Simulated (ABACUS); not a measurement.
# SnS: 7 runs along one coordinate

System: SnS (Cmcm, 4 atoms in the cell).
Method: Kohn-Sham DFT of a periodic cell, PBEsol, PseudoDojo NC SR 0.4.1 PBEsol standard, no spin polarisation (ABACUS 3.10.1).

The 7 runs differ only in the geometry, by an even scaling of the cell at fixed fractional positions. The structure derives from an entry of the Crystallography Open Database.

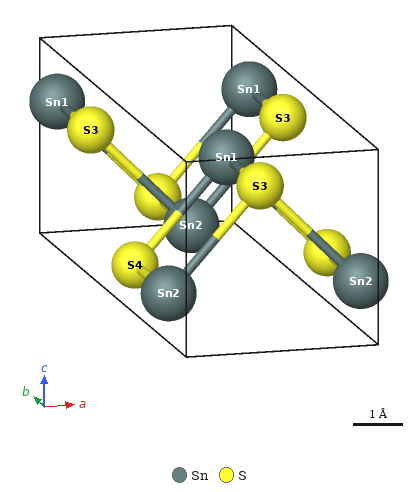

Figure 1. The structure of run 4 (ball-and-stick view of the cell 2 times as large as that of the calculation, set on its symmetry axes, seen slightly off an axis; atoms are numbered from 1 in the order of the input). An atom can appear more than once, as a periodic image.

**Input of run 4**
```
INPUT_PARAMETERS
suffix              SnS
calculation         scf
basis_type          pw
pseudo_dir          ./
symmetry            1
dft_functional      pbesol
ecutwfc             73
pseudo_rcut         7
nspin               1
nbands              24
ks_solver           dav
smearing_method     fd
smearing_sigma      0.00367493
scf_thr             1e-08
scf_nmax            100
mixing_type         broyden
mixing_beta         0.7
cal_force           1
cal_stress          1
kpar                4
```

**File STRU of run 4**
```
ATOMIC_SPECIES
Sn 118.7100 Sn.upf
S 32.0600 S.upf

LATTICE_CONSTANT
1.8897261246

LATTICE_VECTORS
2.0740000000 -5.7400000000 0.0000000000
2.0740000000 5.7400000000 0.0000000000
0.0000000000 0.0000000000 4.1770000000

ATOMIC_POSITIONS
Direct

Sn
0.0
2
0.1200000000 0.8800000000 0.7500000000 1 1 1
0.8800000000 0.1200000000 0.2500000000 1 1 1

S
0.0
2
0.3490000000 0.6510000000 0.7500000000 1 1 1
0.6510000000 0.3490000000 0.2500000000 1 1 1
```

**File KPT of run 4**
```
K_POINTS
0
Gamma
7 7 7 0 0 0
```

Command:
```bash
OMP_NUM_THREADS=1 mpirun -np 4 abacus > log
```

Run 2 differs from it as follows:
```diff
-2.0740000000 -5.7400000000 0.0000000000
-2.0740000000 5.7400000000 0.0000000000
-0.0000000000 0.0000000000 4.1770000000
+2.0459695369 -5.6624229227 0.0000000000
+2.0459695369 5.6624229227 0.0000000000
+0.0000000000 0.0000000000 4.1205471338
```

**Results, with one run withheld**

```csv
run,volume per atom (Å³),"free energy per atom, from the lowest run given (meV)",pressure (GPa),gap on the mesh (eV)
1,23.371,0.00,−0.84,0.55
2,23.869,?,?,?
3,24.366,12.78,−3.19,0.71
4,24.863,24.22,−4.17,0.78
5,25.360,38.56,−5.05,0.85
6,25.858,55.46,−5.83,0.90
7,26.355,74.65,−6.52,0.94
```

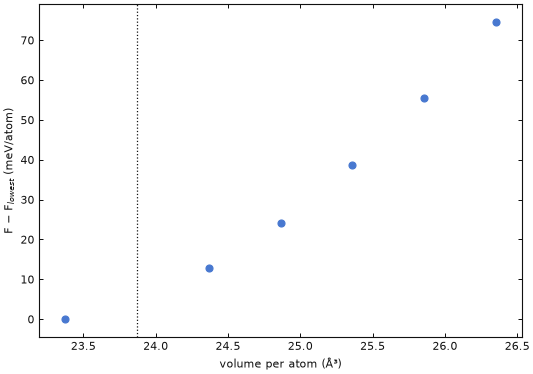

Figure 2. Free energy per atom of the runs given; the dotted line marks run 2.

What should run 2 give?

A cubic polynomial in V^(−2/3) (the Birch–Murnaghan form), fitted to the 6 runs given, misses them by at most 0.01 meV per atom. With x = V^(−2/3) − 0.11697 Å⁻², it reads F = 27.816 − 8838.1 x + 6.7464e+05 x² + 1.1706e+06 x³ (meV per atom). At run 2 it gives 4.58 meV per atom, and the run itself gives 4.57. The slope of the fit gives a pressure −dF/dV of −2.08 GPa there, and the run prints −2.08 GPa. The fit has no minimum inside this range. The gap on the mesh goes, without turning, from 0.55 eV in run 1 to 0.94 eV in run 7; run 2 has 0.63 eV. These are gaps of this functional on this mesh, which can miss the band edges; they aren't the measured gap.

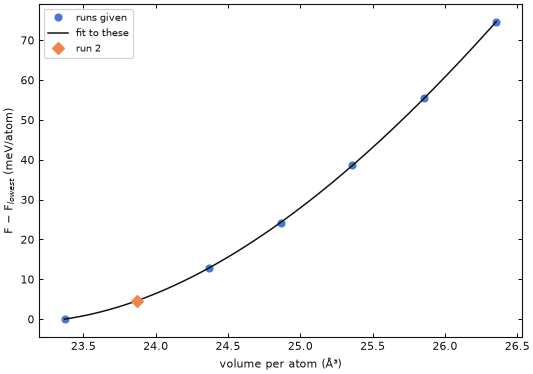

Figure 3. The fit and the withheld run.

**Some lines of the output (run 2)**
```
[...]
                          Volume (Bohr^3) = 644.292
                             Volume (A^3) = 95.4742
 E_Fermi        0.6489730127         8.8297308206
 E_Fermi        0.6571540003         8.9410388680
 E_Fermi        0.6515252954         8.8644564084
 E_Fermi        0.6516690131         8.8664117882
 E_Fermi        0.6517131952         8.8670129160
 E_Fermi        0.6517382223         8.8673534274
 E_KS(sigma->0) -358.7246239001      -4880.6988979485
 E_Fermi        0.6517658769         8.8677296878
 final etot is -4880.6989115 eV
 EFERMI = 8.8677296878 eV
 TOTAL-PRESSURE: -20.822340 KBAR
 !FINAL_ETOT_IS -4880.6989114960078950 eV
```

Cost: 7 timed runs behind this (PBEsol equation of state; inputs of 4 atoms) took 63 to 71 s of wall time each (median 66 s), on 4 MPI ranks of AMD EPYC 7R43 (Zen 3). The hosts were shared, so the times are rough.
